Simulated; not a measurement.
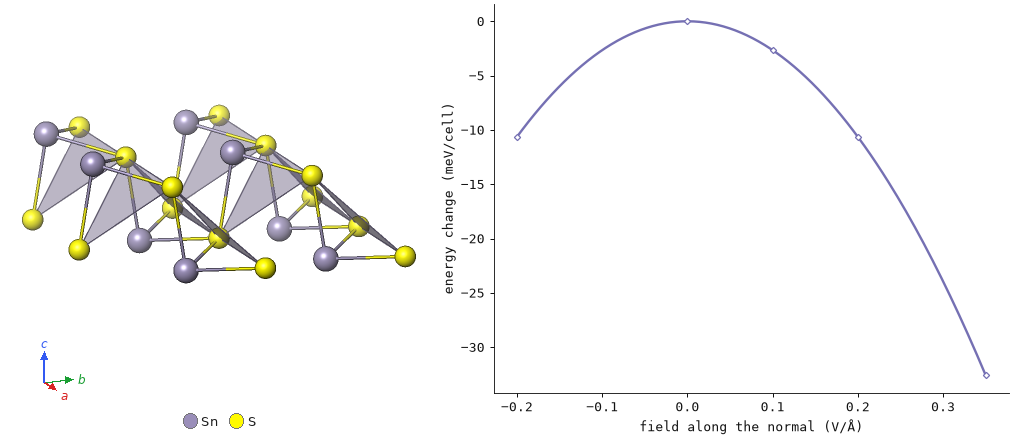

Calculation: a free-standing sheet in an external electric field along +c, atoms held, the sheet is isolated along c, plane waves with PAW datasets, Γ-centred k mesh. Level: PBE with D3(BJ), no spin polarisation.

- wave cutoff: 420 eV
- k mesh: 8×6×1
- occupations: Gaussian
- smearing width: 0.02 eV
- cell kind: slab
- boundary: isolated

Starting cell:
```yaml
crystal:
  lattice:
    - [4.05369, 0.00000, 0.00000]
    - [0.00000, 4.38145, 0.00000]
    - [0.00000, 0.00000, 31.86973]
  atoms:
    - { symbol: Sn, position: [0.75000, 0.61740, 0.45377] }
    - { symbol: S, position: [0.25000, 0.01902, 0.46590] }
    - { symbol: S, position: [0.75000, 0.51902, 0.53410] }
    - { symbol: Sn, position: [0.25000, 0.11740, 0.54623] }
```

Energy change against field along the normal for SnS (a slab or sheet, periodic in two directions). The slab (repeated in the plane, vacuum cut away) is drawn beside the plot.

A parabola through the points at small field, E = −pF − αF²/2, gives a polarisability α of 0.53 e·Å²/V per cell and a dipole p of 0.000 e·Å, zero within the fit. Among the computed points the energy change is highest at 0.00 V/Å and falls on both sides, to −10.64 meV/cell at −0.20 V/Å and −32.59 meV/cell at 0.35 V/Å, as the field polarises the system.

Caveats: xc potential rough in thin density.

Run times: 4 timed runs behind this (PBE+D3(BJ) single point; inputs of 4 atoms) needed 23 to 29 s of wall time each, on 2 threads of AMD EPYC 7R43 (Zen 3). Launch command: `dft run input.yaml --threads 2 --pin off --max-ram 5120MiB --backend cpu --events-out ev --progress --plain --runs-dir out`. The hosts were shared, and the program was a development build.
